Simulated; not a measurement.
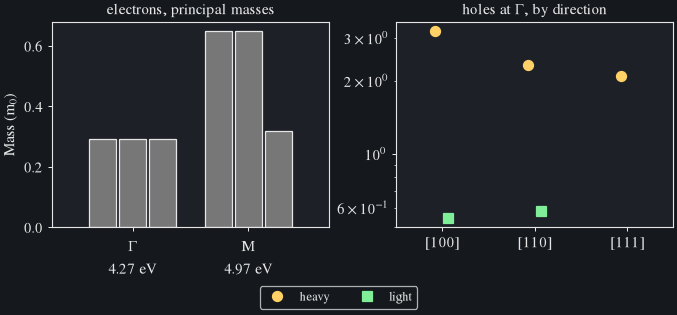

Effective masses at the band extrema of CsCl-type CsBr, space group Pm-3m (No. 221), 2 atoms in the cell, in a cell relaxed beforehand (cubic a = 4.240 Å), in units of the free-electron mass, from finite differences of the levels. Left, the three principal masses of each conduction valley, with its energy above the valence top; right, the masses of the bands that meet at the valence top. The light hole along [111] is left out.

Method: PBEsol, all-electron LAPW, spin-orbit coupling, no magnetisation, 6×6×6 k mesh, fixed occupations.

Hole masses: heavy 3.2 and light 0.545 along [100], heavy 2.1 along [111].

### Estimate the light-hole mass along [111] from the Luttinger form.

Along [100] the inverse masses are γ1 ∓ 2γ2, so γ1 = 1.07 and γ2 = 0.38. Along [111] they are γ1 ∓ 2γ3 and add up to 2γ1, which gives a light mass of 0.598. The run gives 0.598, and γ3 = 0.30.

### What are the masses of the lowest valley?

It lies at Γ, 4.27 eV above the valence top, and is isotropic with m* = 0.292.

| valley | energy (eV) | valleys | m1 | m2 | m3 |
| --- | --- | --- | --- | --- | --- |
| Γ | 4.27 | 1 | 0.292 | 0.292 | 0.292 |
| M | 4.97 | 3 | 0.648 | 0.648 | 0.319 |

LDA, GGA and most meta-GGA functionals understate gaps. An understated gap makes light masses too light.

Time and hardware: a run of the calculation behind this (2 atoms in its input) needed 56 s on one thread of Intel Xeon Platinum 8375C (Ice Lake), with a peak memory of 0.46 GiB. Launch command: `dft run input.yaml --threads 1 --pin off --max-ram 3072MiB --backend cpu --events-out ev --progress --plain --runs-dir out`. The host was shared, so the time is rough. The program was a development build.
